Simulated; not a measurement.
## Geometry relaxation, with input and output: MgCO3 (part 2 of 2)

The same run, continued: MgCO3 (R-3c, 10 atoms in the cell); DFT PBE+D3(BJ), scalar-relativistic, plane waves, PAW, no spin polarisation; cutoff 420 eV, 6×6×6 k-mesh, Gaussian smearing of 0.02 eV. The structure derives from an entry of the Crystallography Open Database.

Geometry of the input (Å; fractional positions):
```
2.3435  1.3530  5.0739
-2.3435  1.3530  5.0739
0.0000  -2.7060  5.0739
Mg 0.0000  0.0000  0.0000
Mg 0.5000  0.5000  0.5000
C  0.2500  0.2500  0.2500
C  0.7500  0.7500  0.7500
O  0.5260  0.9740  0.2500
O  0.2500  0.5260  0.9740
O  0.9740  0.2500  0.5260
O  0.4740  0.0260  0.7500
O  0.7500  0.4740  0.0260
O  0.0260  0.7500  0.4740
```

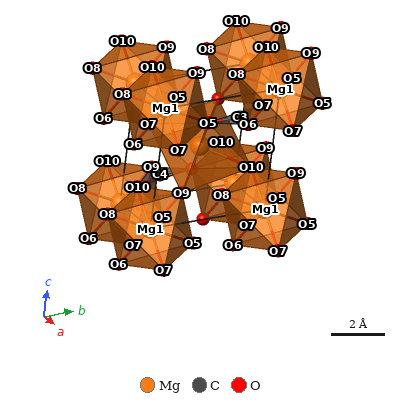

*The geometry at step 3 of the log (polyhedral view of the reduced cell, seen slightly off an axis; polyhedra are completed across the faces of the cell; atoms are numbered from 1 in the order of the input).*

### Output, continued
```
relax step   5: F+E_penalty+E_count = -7761.10116196 eV  Δ(F+E_penalty+E_count) = +9.698e-3 eV  max|allowed force component| = 1.943e-3 eV/Å  Δτ_max = 0.0000 Å  P = -0.186 GPa  Ω = 94.427 Å³  stress off target by 2.50e-1 GPa  SCF on the basis re-selected at this cell (its energy is not comparable with the rows above)  (5 SCF iters)
basis re-selected at this cell: Δ(F+E_penalty+E_count) = +9.698e-3 eV, ΔP = -0.188 GPa vs the last step (what re-selecting the basis moved, of the pressure what is left beyond the Pulay correction that the steps carried, after the strain that the cell walked since its last selection, with what the two solves' SCF thresholds leave and, on support functions, any second-order correction that the steps lacked; it is no measure of the basis error at this ecutwfc). This SCF's stress stands 2.50e-1 GPa from its target on what of the cell is left free (relax.cell.stress_tol is 5.00e-2 GPa) and its largest allowed force component is 1.94e-3 eV/Å (relax.f_tol is 5.00e-3 eV/Å): not within both, so this SCF does not close the relaxation
Crystal: 10 atoms, lattice volume = 94.248 Å³
iter 1 solved again at ethr=9.45e-8 eV; its pass at ethr=3.10e-3 eV (dr2=6.05e-5 eV) is discarded
SCF iter   1: F=—  HF=-7761.102266 eV  |F-HF|=—  |Δ(HF+E_count)|=         —  Δρ=2.18e-4  dr2=4.69e-5  ethr=9.45e-8  ⟨swp⟩=2.6  Hψ=5432  notcnv=0
preconditioner: auto → Resta (q_TF=auto, 2.558 Å⁻¹)  ε∞=3.2  [insulator: Δε(μ)=5.071 eV  Ē_g=17.763 eV  σ=0.020 eV  W_gap=1.00  n_scr=22 (ndim 8)  ℏωp=26.5 eV  f_vac=0.005  D(μ)=0.00/eV (n_scr^D=0)  ε∞_Penn≈3.2]
SCF iter   2: F=—  HF=-7761.102269 eV  |F-HF|=—  |Δ(HF+E_count)|=   3.49e-6  Δρ=1.07e-4  dr2=1.11e-5  ethr=7.33e-8  ⟨swp⟩=2.3  Hψ=1973  notcnv=0
SCF iter   3: F=—  HF=-7761.102268 eV  |F-HF|=—  |Δ(HF+E_count)|=   1.51e-6  Δρ=4.63e-5  dr2=2.68e-6  ethr=1.74e-8  ⟨swp⟩=2.2  Hψ=2199  notcnv=0
SCF iter   4: F=-7761.102268 eV  HF=-7761.102268 eV  |F-HF|=4.66e-8  |Δ(HF+E_count)|=   1.93e-7  Δρ=9.76e-6  dr2=6.97e-8  ethr=2.45e-10  ⟨swp⟩=10.4  Hψ=10306  notcnv=0
SCF 6 converged in 4 iterations: F = -7761.102268 eV  dr2 = 6.97e-8
relax step   6: F+E_penalty+E_count = -7761.10226764 eV  Δ(F+E_penalty+E_count) = -1.106e-3 eV  max|allowed force component| = 8.268e-4 eV/Å  Δτ_max = 0.0002 Å  P = -0.004 GPa  Ω = 94.248 Å³  energy of the carried Pulay correction = +9.804e-4 eV  (4 SCF iters, dr2 threshold 1.57e-7 eV, accepted)
iter 1 solved again at ethr=3.55e-8 eV; its pass at ethr=3.10e-3 eV (dr2=2.27e-5 eV) is discarded
SCF iter   1: F=—  HF=-7761.101326 eV  |F-HF|=—  |Δ(HF+E_count)|=         —  Δρ=2.36e-5  dr2=1.34e-7  ethr=3.55e-8  ⟨swp⟩=4.1  Hψ=10386  notcnv=0
preconditioner: auto → Resta (q_TF=auto, 2.558 Å⁻¹)  ε∞=3.2  [insulator: Δε(μ)=5.070 eV  Ē_g=17.763 eV  σ=0.020 eV  W_gap=1.00  n_scr=22 (ndim 8)  ℏωp=26.5 eV  f_vac=0.006  D(μ)=0.00/eV (n_scr^D=0)  ε∞_Penn≈3.2]
SCF iter   2: F=—  HF=-7761.101340 eV  |F-HF|=—  |Δ(HF+E_count)|=   1.46e-5  Δρ=1.18e-5  dr2=4.60e-8  ethr=2.10e-10  ⟨swp⟩=2.2  Hψ=2252  notcnv=0
SCF iter   3: F=—  HF=-7761.101340 eV  |F-HF|=—  |Δ(HF+E_count)|=   6.57e-8  Δρ=3.56e-6  dr2=8.08e-9  ethr=7.18e-11  ⟨swp⟩=2.0  Hψ=1882  notcnv=0
SCF iter   4: F=—  HF=-7761.101340 eV  |F-HF|=—  |Δ(HF+E_count)|=   5.02e-9  Δρ=8.39e-7  dr2=6.44e-10  ethr=1.26e-11  ⟨swp⟩=2.0  Hψ=2081  notcnv=0
SCF iter   5: F=-7761.101340 eV  HF=-7761.101340 eV  |F-HF|=2.36e-11  |Δ(HF+E_count)|=  5.05e-10  Δρ=2.38e-7  dr2=3.53e-11  ethr=1.00e-12  ⟨swp⟩=6.2  Hψ=7607  notcnv=0
SCF 7 converged in 5 iterations: F = -7761.101340 eV  dr2 = 3.53e-11
relax step   7: F+E_penalty+E_count = -7761.10134036 eV  Δ(F+E_penalty+E_count) = +9.273e-4 eV  max|allowed force component| = 7.658e-4 eV/Å  Δτ_max = 0.0000 Å  P = -0.014 GPa  Ω = 94.248 Å³  stress off target by 1.55e-2 GPa  SCF on the basis re-selected at this cell (its energy is not comparable with the rows above)  (5 SCF iters)
basis re-selected at this cell: Δ(F+E_penalty+E_count) = +9.273e-4 eV, ΔP = -0.011 GPa vs the last step (what re-selecting the basis moved, of the pressure what is left beyond the Pulay correction that the steps carried, after the strain that the cell walked since its last selection, with what the two solves' SCF thresholds leave and, on support functions, any second-order correction that the steps lacked; it is no measure of the basis error at this ecutwfc). This SCF's stress stands 1.55e-2 GPa from its target on what of the cell is left free (relax.cell.stress_tol is 5.00e-2 GPa) and its largest allowed force component is 7.66e-4 eV/Å (relax.f_tol is 5.00e-3 eV/Å): within both
SCF converged after 5 iterations
Free energy (F): -7761.101340 eV
Harris-Foulkes:  -7761.101340 eV  (|F-HF|=2.36e-11)
Internal energy: -7761.101340 eV  (E = F + TS)
E sigma→0 (E₀):  -7761.101340 eV
Fermi energy:    7.884395 eV
--- Per-component energies (eV) ---
  E_band       = -790.383631
  E_kinetic    = 1395.128599
  E_local      = -5342.303565  (includes V_loc(G=0)·N_el)
  E_nonlocal   = 533.142525
  E_hartree    = 1834.876975
  E_xc         = -596.747970
  E_vxc        = -758.673944  (∫ρ·V_xc dr)
  E_paw        = -1735.038108  (= ΣΔE_a)
  E_vpaw       = -287.446098  (= ΣTr[D̂ρ^β])
  E_aug_tail   = 0.015061  (compensation charges beyond the density's cutoff)
  E_ewald      = -3848.676693
  E_disp       = -1.498165  (pairwise vdW)
  E_smearing   = -0.000000  (= −TS)
  E_closure    = 0.000000  (closes the sum)
  Σ components = -7761.101340   (vs F -7761.101340, Δ=0.00e0)
--- Forces (eV/Å), atoms counted from 1 ---
  atom   1  Mg     0.00000000     0.00000000    -0.00000000
  atom   2  Mg     0.00000000     0.00000000     0.00000000
  atom   3  C      0.00000000    -0.00000000    -0.00000000
  atom   4  C     -0.00000000     0.00000000     0.00000000
  atom   5  O     -0.00076581    -0.00000000     0.00000000
  atom   6  O      0.00038291    -0.00066321    -0.00000000
  atom   7  O      0.00038291     0.00066321    -0.00000000
  atom   8  O      0.00076581     0.00000000    -0.00000000
  atom   9  O     -0.00038291     0.00066321     0.00000000
  atom  10  O     -0.00038291    -0.00066321     0.00000000
  max |Σ_I F_I| component: 6.07e-18 eV/Å
--- Stress (GPa, compression-positive) ---
       -0.015522      -0.000000      -0.000000
       -0.000000      -0.015522       0.000000
       -0.000000       0.000000      -0.012228
  P = ⅓ Tr σ = -0.0144 GPa (-0.144 kbar)
--- Band table (eV; the first three rows and the last of 32) ---
  k-point 0: bands = ["-67.4212", "-67.4208", "-34.1924", "-34.1924", "-34.1889", "-34.1889", "-34.1608", "-34.1536", "-16.5701", "-16.0287", "-13.1097", "-13.1097", "-12.9353", "-12.9353", "-3.0085", "-2.8678", "-1.5558", "-1.0340", "-1.0340", "-0.6580", "-0.6580", "0.9297", "3.5148", "3.5148", "3.5408", "3.5408", "3.6988", "3.9513", "3.9513", "4.4862", "4.9357", "4.9357", "10.7629", "11.1974", "11.5572", "15.9717", "17.9381", "17.9381", "17.9383", "18.1301", "18.5245", "18.5245"]
  k-point 1: bands = ["-67.4212", "-67.4209", "-34.1923", "-34.1922", "-34.1892", "-34.1892", "-34.1603", "-34.1541", "-16.5080", "-16.0366", "-13.1459", "-13.1126", "-13.0008", "-12.9655", "-2.8647", "-2.7472", "-1.4195", "-1.0617", "-0.9159", "-0.7324", "-0.5543", "0.8112", "3.1440", "3.1812", "3.6280", "3.6529", "3.6924", "3.8105", "4.0521", "4.7029", "4.7185", "4.8921", "10.8111", "11.1967", "12.0538", "16.3052", "17.0920", "17.1049", "17.3107", "18.2362", "18.2494", "18.4273"]
  k-point 2: bands = ["-67.4211", "-67.4209", "-34.1918", "-34.1917", "-34.1901", "-34.1899", "-34.1589", "-34.1554", "-16.3532", "-16.0778", "-13.2169", "-13.1417", "-13.1085", "-13.0305", "-2.5585", "-2.4900", "-1.2173", "-0.8708", "-0.8335", "-0.6538", "-0.3734", "0.4286", "2.5688", "2.7056", "3.1836", "3.4137", "3.7832", "3.8155", "4.3271", "4.4040", "5.0056", "5.1002", "10.9687", "11.1843", "13.1547", "15.7695", "16.2496", "16.3397", "17.0758", "17.7749", "18.0056", "18.0527"]
  k-point 31: bands = ["-67.4210", "-67.4210", "-34.1907", "-34.1907", "-34.1907", "-34.1907", "-34.1572", "-34.1572", "-16.3075", "-16.3075", "-13.0246", "-13.0246", "-13.0246", "-13.0246", "-3.1045", "-3.1045", "-0.8109", "-0.8109", "-0.8109", "-0.8109", "-0.1255", "-0.1255", "3.4853", "3.4853", "3.4853", "3.4853", "4.0657", "4.0657", "4.3957", "4.3957", "4.3957", "4.3957", "10.5150", "10.5150", "13.8850", "13.8850", "17.7458", "17.7458", "17.7458", "17.7458", "17.8021", "17.8021"]
--- Relaxed structure (5 steps of the walk, 5 accepted, 2 SCFs on fresh bases) ---
  F+E_penalty+E_count = -7761.10134036 eV   max|allowed force component| = 7.658e-4 eV/Å   (the final SCF, on the basis selected at the relaxed cell)
  cell:  # Å, volume = 94.2482 Å³
    - [2.330989683443754, 1.345797521214492, 5.007278892960019]
    - [-2.330989683443754, 1.345797521214492, 5.007278892960019]
    - [-1.2010427090560372e-17, -2.6915950424289843, 5.007278892960019]
  atoms:
    - { symbol: Mg, position: [-1.1768239057565367e-20, 3.680979202259389e-20, -2.5041552965028507e-20] }
    - { symbol: Mg, position: [0.49999999999999994, 0.5, 0.5] }
    - { symbol: C, position: [0.24999999999999997, 0.25, 0.25] }
    - { symbol: C, position: [0.7500000000000001, 0.7500000000000001, 0.75] }
    - { symbol: O, position: [0.527093804915269, 0.9729061950847309, 0.25000000000000006] }
    - { symbol: O, position: [0.25, 0.5270938049152691, 0.9729061950847309] }
    - { symbol: O, position: [0.9729061950847309, 0.25, 0.5270938049152691] }
    - { symbol: O, position: [0.47290619508473086, 0.027093804915269082, 0.75] }
    - { symbol: O, position: [0.75, 0.47290619508473086, 0.027093804915269082] }
    - { symbol: O, position: [0.027093804915269137, 0.75, 0.47290619508473086] }
```

### Trajectory as extended XYZ (Å, eV, eV/Å), 7 frames, from step=1 to step=7
```
10
Lattice="2.3435 1.3530 5.0739 -2.3435 1.3530 5.0739 0.0000 -2.7060 5.0739" Properties=species:S:1:pos:R:3:forces:R:3 step=1 energy=-7761.08399 pressure_GPa=-2.32
Mg    0.0000    0.0000    0.0000    0.0000   0.0000   0.0000
Mg    0.0000    0.0000    7.6109    0.0000   0.0000   0.0000
C     0.0000    0.0000    3.8055    0.0000   0.0000   0.0000
C     0.0000    0.0000   11.4164    0.0000   0.0000   0.0000
O    -1.0497    1.3530    8.8794    0.0041   0.0000   0.0000
O    -0.6469   -1.5856    8.8794   -0.0020   0.0035   0.0000
O     1.6966    0.2326    8.8794   -0.0020  -0.0035   0.0000
O     1.0497   -1.3530    6.3424   -0.0041   0.0000   0.0000
O     0.6469    1.5856    6.3424    0.0020  -0.0035   0.0000
O    -1.6966   -0.2326    6.3424    0.0020   0.0035   0.0000
10
Lattice="2.3398 1.3509 5.0253 -2.3398 1.3509 5.0253 0.0000 -2.7018 5.0253" Properties=species:S:1:pos:R:3:forces:R:3 step=2 energy=-7761.10317 pressure_GPa=-1.05
Mg    0.0000    0.0000    0.0000    0.0000   0.0000   0.0000
Mg    0.0000    0.0000    7.5379    0.0000   0.0000   0.0000
C     0.0000    0.0000    3.7690    0.0000   0.0000   0.0000
C     0.0000    0.0000   11.3069    0.0000   0.0000   0.0000
O    -1.0472    1.3509    8.7942    0.0184   0.0000   0.0000
O    -0.6463   -1.5824    8.7942   -0.0092   0.0159   0.0000
O     1.6935    0.2315    8.7942   -0.0092  -0.0159   0.0000
O     1.0472   -1.3509    6.2816   -0.0184   0.0000   0.0000
O     0.6463    1.5824    6.2816    0.0092  -0.0159   0.0000
O    -1.6935   -0.2315    6.2816    0.0092   0.0159   0.0000
10
Lattice="2.3310 1.3458 5.0146 -2.3310 1.3458 5.0146 0.0000 -2.6916 5.0146" Properties=species:S:1:pos:R:3:forces:R:3 step=3 energy=-7761.11103 pressure_GPa=0.09
Mg    0.0000    0.0000    0.0000    0.0000   0.0000   0.0000
Mg    0.0000    0.0000    7.5219    0.0000   0.0000   0.0000
C     0.0000    0.0000    3.7610    0.0000   0.0000   0.0000
C     0.0000    0.0000   11.2829    0.0000   0.0000   0.0000
O    -1.0393    1.3458    8.7756    0.0097   0.0000   0.0000
O    -0.6459   -1.5730    8.7756   -0.0048   0.0084   0.0000
O     1.6852    0.2271    8.7756   -0.0048  -0.0084   0.0000
O     1.0393   -1.3458    6.2683   -0.0097   0.0000   0.0000
O     0.6459    1.5730    6.2683    0.0048  -0.0084   0.0000
O    -1.6852   -0.2271    6.2683    0.0048   0.0084   0.0000
10
Lattice="2.3315 1.3461 5.0144 -2.3315 1.3461 5.0144 0.0000 -2.6922 5.0144" Properties=species:S:1:pos:R:3:forces:R:3 step=4 energy=-7761.11086 pressure_GPa=0.00
Mg    0.0000    0.0000    0.0000    0.0000   0.0000   0.0000
Mg    0.0000    0.0000    7.5217    0.0000   0.0000   0.0000
C     0.0000    0.0000    3.7608    0.0000   0.0000   0.0000
C     0.0000    0.0000   11.2825    0.0000   0.0000   0.0000
O    -1.0396    1.3461    8.7753    0.0011   0.0000   0.0000
O    -0.6460   -1.5734    8.7753   -0.0006   0.0010   0.0000
O     1.6856    0.2273    8.7753   -0.0006  -0.0010   0.0000
O     1.0396   -1.3461    6.2681   -0.0011   0.0000   0.0000
O     0.6460    1.5734    6.2681    0.0006  -0.0010   0.0000
O    -1.6856   -0.2273    6.2681    0.0006   0.0010   0.0000
10
Lattice="2.3315 1.3461 5.0144 -2.3315 1.3461 5.0144 0.0000 -2.6922 5.0144" Properties=species:S:1:pos:R:3:forces:R:3 step=5 energy=-7761.10116 pressure_GPa=-0.19
Mg    0.0000    0.0000    0.0000    0.0000   0.0000   0.0000
Mg    0.0000    0.0000    7.5217    0.0000   0.0000   0.0000
C     0.0000    0.0000    3.7608    0.0000   0.0000   0.0000
C     0.0000    0.0000   11.2825    0.0000   0.0000   0.0000
O    -1.0396    1.3461    8.7753    0.0019   0.0000   0.0000
O    -0.6460   -1.5734    8.7753   -0.0010   0.0017   0.0000
O     1.6856    0.2273    8.7753   -0.0010  -0.0017   0.0000
O     1.0396   -1.3461    6.2681   -0.0019   0.0000   0.0000
O     0.6460    1.5734    6.2681    0.0010  -0.0017   0.0000
O    -1.6856   -0.2273    6.2681    0.0010   0.0017   0.0000
10
Lattice="2.3310 1.3458 5.0073 -2.3310 1.3458 5.0073 0.0000 -2.6916 5.0073" Properties=species:S:1:pos:R:3:forces:R:3 step=6 energy=-7761.10227 pressure_GPa=-0.00
Mg    0.0000    0.0000    0.0000    0.0000   0.0000   0.0000
Mg    0.0000    0.0000    7.5109    0.0000   0.0000   0.0000
C     0.0000    0.0000    3.7555    0.0000   0.0000   0.0000
C     0.0000    0.0000   11.2664    0.0000   0.0000   0.0000
O    -1.0392    1.3458    8.7627   -0.0008   0.0000   0.0000
O    -0.6459   -1.5729    8.7627    0.0004  -0.0007   0.0000
O     1.6851    0.2271    8.7627    0.0004   0.0007   0.0000
O     1.0392   -1.3458    6.2591    0.0008   0.0000   0.0000
O     0.6459    1.5729    6.2591   -0.0004   0.0007   0.0000
O    -1.6851   -0.2271    6.2591   -0.0004  -0.0007   0.0000
10
Lattice="2.3310 1.3458 5.0073 -2.3310 1.3458 5.0073 0.0000 -2.6916 5.0073" Properties=species:S:1:pos:R:3:forces:R:3 step=7 energy=-7761.10134 pressure_GPa=-0.01
Mg    0.0000    0.0000    0.0000    0.0000   0.0000   0.0000
Mg    0.0000    0.0000    7.5109    0.0000   0.0000   0.0000
C     0.0000    0.0000    3.7555    0.0000   0.0000   0.0000
C     0.0000    0.0000   11.2664    0.0000   0.0000   0.0000
O    -1.0392    1.3458    8.7627   -0.0008   0.0000   0.0000
O    -0.6459   -1.5729    8.7627    0.0004  -0.0007   0.0000
O     1.6851    0.2271    8.7627    0.0004   0.0007   0.0000
O     1.0392   -1.3458    6.2591    0.0008   0.0000   0.0000
O     0.6459    1.5729    6.2591   -0.0004   0.0007   0.0000
O    -1.6851   -0.2271    6.2591   -0.0004  -0.0007   0.0000
```

### Key numbers

```tsv
quantity	value
outcome	converged
space group (tolerance 0.01 Å)	R-3c (167)
electrons treated	64
free energy	−7761.1013 eV
Fermi energy	7.884 eV
gap on the k-point mesh	5.07 eV
pressure	−0.01 GPa
final volume	94.25 Å³
largest force (length of the vector) at the end	0.001 eV/Å
final cell	a = 5.685 Å, b = 5.685 Å, c = 5.685 Å, α = 48.41°, β = 48.41°, γ = 48.41°
hardware	2 threads of AMD EPYC (Zen 3), 189 GiB of memory available, shared host
wall time	65 s (CPU time 1.9 min)
peak memory	0.48 GiB
```
